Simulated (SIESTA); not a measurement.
**BPO4: 7 runs along one coordinate**

System: BPO4 (6 atoms in the cell).
Method: Kohn-Sham DFT of a periodic cell, LDA, PseudoDojo 0.4 standard, converted to PSML, no spin polarisation (SIESTA 5.4.2).

The 7 runs differ only in the geometry, by an even scaling of the cell at fixed fractional positions. The structure derives from an entry of the Crystallography Open Database.

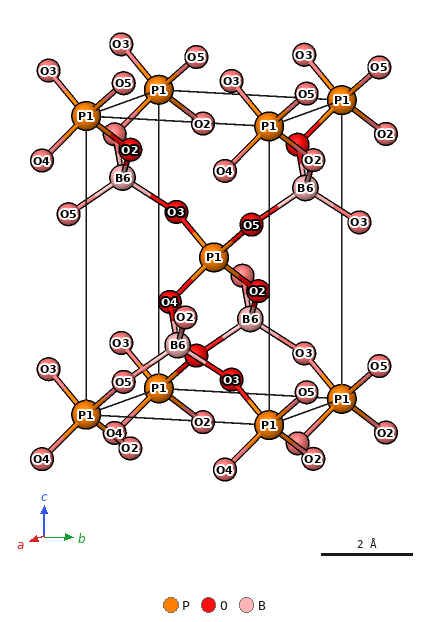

Figure 1. The structure of run 4 (ball-and-stick view of the cell 2 times as large as that of the calculation, set on its symmetry axes, seen slightly off an axis; neighbours outside the cell are drawn fainter; atoms are numbered from 1 in the order of the input). An atom can appear more than once, as a periodic image.

**Input of run 4**
```
SystemName                      BPO4
SystemLabel                     BPO4
NumberOfSpecies                 3
NumberOfAtoms                   6
%block ChemicalSpeciesLabel
  1  15 P
  2   8 O
  3   5 B
%endblock ChemicalSpeciesLabel

LatticeConstant                 1.0 Ang
%block LatticeVectors
    -2.1660000000     2.1660000000     3.3200000000
     2.1660000000    -2.1660000000     3.3200000000
     2.1660000000     2.1660000000    -3.3200000000
%endblock LatticeVectors
AtomicCoordinatesFormat         Fractional
%block AtomicCoordinatesAndAtomicSpecies
     0.0000000000     0.0000000000     0.0000000000  1  P
     0.0070000000     0.6090000000     0.8780000000  2  O
     0.8710000000     0.9930000000     0.6020000000  2  O
     0.7310000000     0.1290000000     0.1220000000  2  O
     0.3910000000     0.2690000000     0.3980000000  2  O
     0.7500000000     0.2500000000     0.5000000000  3  B
%endblock AtomicCoordinatesAndAtomicSpecies

%block kgrid.MonkhorstPack
    7   0   0  0.0
    0   7   0  0.0
    0   0   7  0.0
%endblock kgrid.MonkhorstPack
XC.Functional                   LDA
XC.Authors                      PW92
PAO.BasisSize                   DZP
PAO.EnergyShift                 0.003 Ry
Mesh.Cutoff                     800 Ry
OccupationFunction              FD
ElectronicTemperature           0.05 eV
MaxSCFIterations                120
SCF.MustConverge                false
SCF.Mixer.Method                Pulay
SCF.Mixer.Weight                0.25
SCF.Mixer.History               8
SCF.DM.Tolerance                5.0e-05
SCF.H.Tolerance                 1.0e-03 eV
WriteForces                     true
Charge.Mulliken                 end
```

Command:
```bash
siesta < BPO4.fdf > BPO4.out 2>&1
```

Run 6 differs from it as follows:
```diff
-    -2.1660000000     2.1660000000     3.3200000000
-     2.1660000000    -2.1660000000     3.3200000000
-     2.1660000000     2.1660000000    -3.3200000000
+    -2.1945032687     2.1945032687     3.3636892207
+     2.1945032687    -2.1945032687     3.3636892207
+     2.1945032687     2.1945032687    -3.3636892207
```

**Results, with one run withheld**

| run | volume per atom (Å³) | free energy per atom, from the lowest run given (meV) | pressure (GPa) | gap on the mesh (eV) |
| --- | --- | --- | --- | --- |
| 1 | 9.761 | 29.10 | 15.53 | 8.39 |
| 2 | 9.969 | 12.70 | 9.89 | 8.19 |
| 3 | 10.176 | 3.23 | 4.82 | 7.99 |
| 4 | 10.384 | 0.00 | 0.25 | 7.79 |
| 5 | 10.592 | 2.41 | −3.89 | 7.58 |
| 6 | 10.799 | ? | ? | ? |
| 7 | 11.007 | 21.96 | −10.94 | 7.16 |

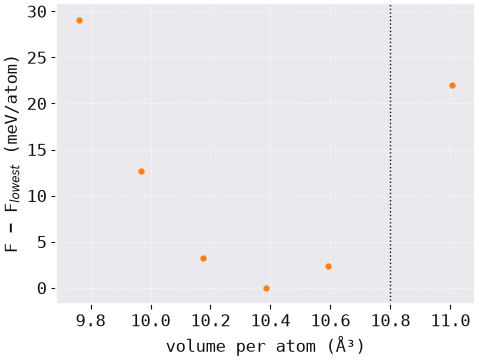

Figure 2. Free energy per atom of the runs given; the dotted line marks run 6.

What should run 6 give?

A cubic polynomial in V^(−2/3) (the Birch–Murnaghan form), fitted to the 6 runs given, misses them by at most 0.01 meV per atom. With x = V^(−2/3) − 0.21122 Å⁻², it reads F = 0.57769 + 917.74 x + 3.5829e+05 x² + 1.0485e+05 x³ (meV per atom). At run 6 it gives 9.87 meV per atom, and the run itself gives 9.90. The slope of the fit gives a pressure −dF/dV of −7.60 GPa there, and the run prints −7.60 GPa. The fit has its minimum at 10.396 Å³ per atom, where V d²F/dV² gives 216 GPa. Cell shape and fractional positions are held, so this is the stiffness under even scaling; the relaxed bulk modulus wasn't computed. The gap on the mesh goes, without turning, from 8.39 eV in run 1 to 7.16 eV in run 7; run 6 has 7.37 eV. These are gaps of this functional on this mesh, which can miss the band edges; they aren't the measured gap.

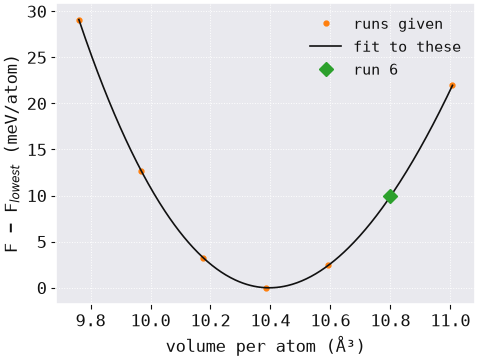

Figure 3. The fit and the withheld run.

**Some lines of the output (run 6)**
```
[...]
outcell: Cell volume (Ang**3)        :     64.7960
stepf: Fermi-Dirac step function
siesta: Etot    =     -2064.916826
siesta: FreeEng =     -2064.916826
        iscf     Eharris(eV)        E_KS(eV)     FreeEng(eV)     dDmax    Ef(eV) dHmax(eV)
siesta: E_KS(eV) =            -2070.1333
siesta: E_KS - E_eggbox =     -2070.1333
siesta: Etot    =     -2070.133327
siesta: FreeEng =     -2070.133327
siesta:         Fermi =      -6.339090
siesta: Cell volume =         64.796018 Ang**3
    Orbital volume contribution        =           2.867426 eV
```

Notes: Points of doubt noted for this run: mulliken charges of long orbitals. With a small basis of atomic orbitals these values can differ much from converged plane-wave results.

Cost: 7 timed runs behind this (LDA single point; inputs of 6 atoms) took 62 to 69 s of wall time each (median 64 s), on one thread of Arm Neoverse V2. The hosts were shared, so the times are rough.
